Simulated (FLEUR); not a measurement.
# Energy of TiPt₃ along an even scaling of the cell

System: TiPt₃ (Pm-3m, 4 atoms in the cell).
Method: Kohn-Sham DFT of a periodic cell, PBEsol, all-electron, no spin polarisation (FLEUR MaX-R8.1 (later development tree)).

The 7 runs differ only in the geometry, by an even scaling of the cell at fixed fractional positions. The structure derives from an entry of the Crystallography Open Database.

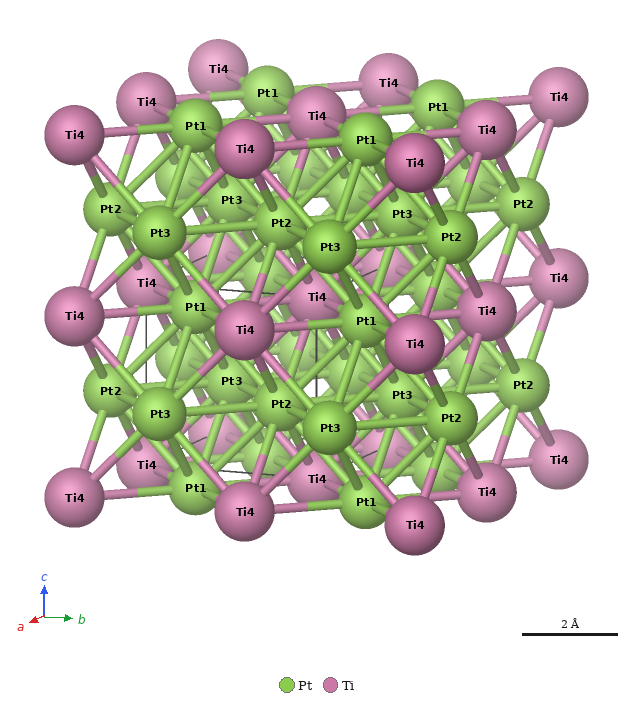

Figure 1. The structure of run 4 (ball-and-stick view of the cell of the calculation, repeated 2 × 2 × 2, seen slightly off an axis; atoms are numbered from 1 in the order of the input).

**Input of run 4**
```
<?xml version="1.0" encoding="UTF-8" standalone="no"?>
<fleurInput fleurInputVersion="0.39">
   <comment>
      TiPt3                                                                                               
   </comment>
   <calculationSetup>
      <cutoffs Kmax="4.19" Gmax="13.0" GmaxXC="13.0" numbands="0"/>
      <scfLoop itmax="60" minDistance="0.00001" maxIterBroyd="15" imix="Anderson" alpha="0.05" precondParam="0.0" spinf="2.0" sdNocoIR="T"/>
      <coreElectrons ctail="T" frcor="F" kcrel="0" coretail_lmax="0"/>
      <xcFunctional name="PBEs" relativisticCorrections="F"/>
      <magnetism jspins="1"/>
      <soc l_soc="F" theta="0.0" phi="0.0" spav="F"/>
      <expertModes spex="0" secvar="F"/>
      <geometryOptimization l_f="T" forcealpha="1.0" forcemix="BFGS" epsdisp="0.0005" epsforce="0.0002"/>
      <ldaU l_linMix="F" mixParam="0.05" spinf="1.0"/>
   </calculationSetup>
   <cell>
      <bzIntegration valenceElectrons="66.0" mode="hist" fermiSmearingEnergy="0.00183747">
         <kPointListSelection listName="default-1"/>
         <!-- k-points included here -->
         <xi:include xmlns:xi="http://www.w3.org/2001/XInclude" href="kpts.xml"> </xi:include>
      </bzIntegration>
      <!-- symmetry operations included here -->
      <xi:include xmlns:xi="http://www.w3.org/2001/XInclude" href="sym.xml"> </xi:include>
      <bulkLattice scale="1.0">
         <bravaisMatrix>
            <row-1>    7.3642627075661995     0.0000000000000000     0.0000000000000000</row-1>
            <row-2>    0.0000000000000000     7.3642627075661995     0.0000000000000000</row-2>
            <row-3>    0.0000000000000000     0.0000000000000000     7.3642627075661995</row-3>
         </bravaisMatrix>
      </bulkLattice>
   </cell>
   <atomSpecies>
      <species name="Platinum (Pt)" element="Pt" atomicNumber="78">
         <mtSphere radius="2.34" gridPoints="797" logIncrement="0.017"/>
         <atomicCutoffs lmax="10" lnonsphr="10"/>
         <electronConfig flipSpins="F">
            <coreConfig>(1s1/2) (2s1/2) (2p1/2) (2p3/2) (3s1/2) (3p1/2) (3p3/2) (4s1/2) (3d3/2) (3d5/2) (4p1/2) (4p3/2) (4d3/2) (4d5/2) (4f5/2) (4f7/2)</coreConfig>
            <valenceConfig>(5s1/2) (5p1/2) (5p3/2) (6s1/2) (5d3/2) (5d5/2)</valenceConfig>
            <stateOccupation state="(6s1/2)" spinUp="0.500000" spinDown="0.500000"/>
            <stateOccupation state="(5d3/2)" spinUp="1.800000" spinDown="1.800000"/>
            <stateOccupation state="(5d5/2)" spinUp="2.700000" spinDown="2.700000"/>
         </electronConfig>
         <energyParameters s="6" p="6" d="5" f="5"/>
         <lo type="SCLO" l="0" n="5" eDeriv="0"/>
         <lo type="SCLO" l="1" n="5" eDeriv="0"/>
         <lo type="SCLO" l="1" n="5" eDeriv="1"/>
         <lo type="SCLO" l="2" n="5" eDeriv="2"/>
         <lo type="SCLO" l="3" n="5" eDeriv="2"/>
      </species>
      <species name="Titanium (Ti)" element="Ti" atomicNumber="22">
         <mtSphere radius="2.34" gridPoints="797" logIncrement="0.015"/>
         <atomicCutoffs lmax="10" lnonsphr="10"/>
         <electronConfig flipSpins="F">
            <coreConfig>(1s1/2) (2s1/2) (2p1/2) (2p3/2)</coreConfig>
            <valenceConfig>(3s1/2) (3p1/2) (3p3/2) (4s1/2) (3d3/2) (3d5/2)</valenceConfig>
            <stateOccupation state="(3d3/2)" spinUp="0.400000" spinDown="0.400000"/>
            <stateOccupation state="(3d5/2)" spinUp="0.600000" spinDown="0.600000"/>
         </electronConfig>
         <energyParameters s="4" p="4" d="3" f="4"/>
         <lo type="SCLO" l="0" n="3" eDeriv="0"/>
         <lo type="SCLO" l="1" n="3" eDeriv="0"/>
         <lo type="SCLO" l="1" n="3" eDeriv="1"/>
         <lo type="SCLO" l="2" n="3" eDeriv="2"/>
         <lo type="SCLO" l="3" n="4" eDeriv="2"/>
      </species>
   </atomSpecies>
   <atomGroups>
      <atomGroup species="Platinum (Pt)">
         <relPos label="                   1">1.000/2.000 1.000/2.000 .0000000000</relPos>
         <relPos label="                   2">1.000/2.000 .0000000000 1.000/2.000</relPos>
         <relPos label="                   3">.0000000000 1.000/2.000 1.000/2.000</relPos>
         <force calculate="T" relaxXYZ="TTT"/>
      </atomGroup>
      <atomGroup species="Titanium (Ti)">
         <relPos label="                   4">.0000000000 .0000000000 .0000000000</relPos>
         <force calculate="T" relaxXYZ="TTT"/>
      </atomGroup>
   </atomGroups>
   <output dos="F" band="F" slice="F">
      <checks vchk="F" cdinf="F"/>
      <bandDOS minEnergy="-.5*Htr" maxEnergy="0.5*Htr" sigma="0.015" storeEVData="T"/>
      <vacuumDOS vacdos="F" integ="F" star="F" nstars="0" locx1="0.0" locy1="0.0" locx2="0.0" locy2="0.0" nstm="0" tworkf="0.0"/>
      <unfoldingBand unfoldBand="F" supercellX="1" supercellY="1" supercellZ="1"/>
      <plotting iplot="0" polar="F">
         <plot TwoD="T" vec1="  1.0  0.0  0.0" vec2="  0.0  1.0  0.0" vec3="  0.0  0.0  1.0" zero="  0.0  0.0  0.0" file="plot"/>
      </plotting>
      <chargeDensitySlicing numkpt="0" minEigenval="0.0" maxEigenval="0.0" nnne="0" pallst="F"/>
      <specialOutput eonly="F"/>
      <moessbauerParams electricFieldGradient="T" isomerShift="T" coreHyperfine="T" valenceHyperfine="T"/>
      <magneticCircularDichroism mcd="F" energyLo="-10.0" energyUp="0.0"/>
   </output>
  <!-- We include the file relax.xml here to enable relaxations (see documentation) -->
  <xi:include xmlns:xi="http://www.w3.org/2001/XInclude" href="relax.xml"> <xi:fallback/> </xi:include>
</fleurInput>
```

Command:
```bash
inpgen -f crystal.txt -profile fastHighL; fleur_MPI
```

Run 2 has the same physical settings and fractional positions; its lattice vectors (Å) are:
```
   3.844331    0.000000    0.000000
   0.000000    3.844331    0.000000
   0.000000    0.000000    3.844331
```

**Results, with one run withheld**

```csv
run,volume per atom (Å³),"free energy per atom, from the lowest run given (meV)"
1,13.908,53.52
2,14.204,?
3,14.500,6.26
4,14.796,0.00
5,15.091,3.75
6,15.387,16.35
7,15.683,36.75
```

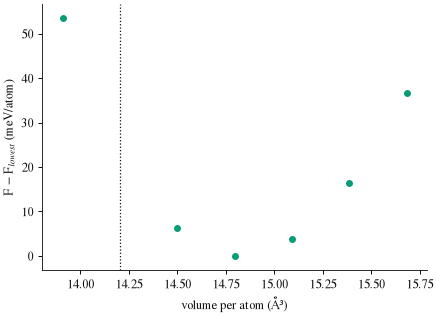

Figure 2. Free energy per atom of the runs given; the dotted line marks run 2.

Estimate the energy of run 2 from the others.

A cubic polynomial in V^(−2/3) (the Birch–Murnaghan form), fitted to the 6 runs given, misses them by at most 0.04 meV per atom. With x = V^(−2/3) − 0.16533 Å⁻², it reads F = 0.11469 − 727.29 x + 1.0058e+06 x² + 2.5509e+06 x³ (meV per atom). At run 2 it gives 23.60 meV per atom, and the run itself gives 23.64. The fit has its minimum at 14.827 Å³ per atom, where V d²F/dV² gives 266 GPa: the bulk modulus at this level, since symmetry fixes the shape and the positions.

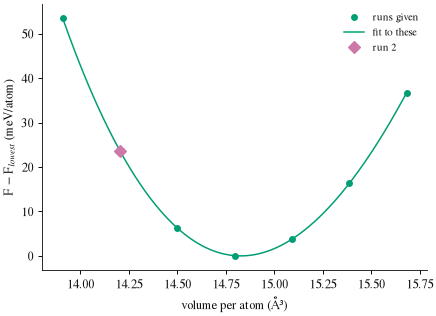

Figure 3. The fit and the withheld run.

**Output (run 2)**
```
Welcome to FLEUR        (www.flapw.de)
      MaX-Release 8.1          (www.max-centre.eu)

 ========== k-point set info ==========
 Selected k-point list: default-1
 k-point list type: mesh
 7 x 7 x 7
 Number of k points: 20

 ------------Calculation Setup---------------------------
 Number of MPI-tasks      :            1
 Number of PE/node        :            1
 Number of OMP-threads    :            1
 Most efficient MPI parallelization for:
           1           2           4           5          10          20
 Additional eigenvalue parallelization possible
 Number of basis functions:          626
 Approximate size of matrices (H+S) per k-point:         0.006 GB
 --------------------------------------------------------

 Iteration:     1   Distance:      26.39288775 me/bohr^3

 Iteration:     2   Distance:      18.18509037 me/bohr^3

 Iteration:     3   Distance:      14.27288327 me/bohr^3

 Iteration:     4   Distance:       8.20554881 me/bohr^3

 Iteration:     5   Distance:       5.35444068 me/bohr^3

 Iteration:     6   Distance:       2.33565580 me/bohr^3

 Iteration:     7   Distance:       1.87367358 me/bohr^3

 Iteration:     8   Distance:       0.68444514 me/bohr^3

 Iteration:     9   Distance:       0.19987132 me/bohr^3

 Iteration:    10   Distance:       0.23136511 me/bohr^3

 Iteration:    11   Distance:       0.03421521 me/bohr^3

 Iteration:    12   Distance:       0.00488925 me/bohr^3

 Iteration:    13   Distance:       0.00662283 me/bohr^3

 Iteration:    14   Distance:       0.00056041 me/bohr^3

 Iteration:    15   Distance:       0.00093792 me/bohr^3

 Iteration:    16   Distance:       0.00056650 me/bohr^3

 Iteration:    17   Distance:       0.00033394 me/bohr^3

 Iteration:    18   Distance:       0.00006909 me/bohr^3

 Iteration:    19   Distance:       0.00001322 me/bohr^3

 Iteration:    20   Distance:       0.00001030 me/bohr^3

 Iteration:    21   Distance:       0.00000393 me/bohr^3

 ********************************************************************
 Run finished successfully
 Stop message:
   all done
 ********************************************************************
```

Notes: Spin–orbit coupling is left out, which matters for Pt.

Wall times with 4 atoms in the input: PBEsol equation of state (6 runs), 3.6 to 6.1 min each; PBEsol single point, 7.5 min. They ran on one thread of Intel Xeon at 2.5 GHz (Skylake/Cascade Lake). Each time covers all that its run computed. The hosts were shared with other jobs, which can slow a run.
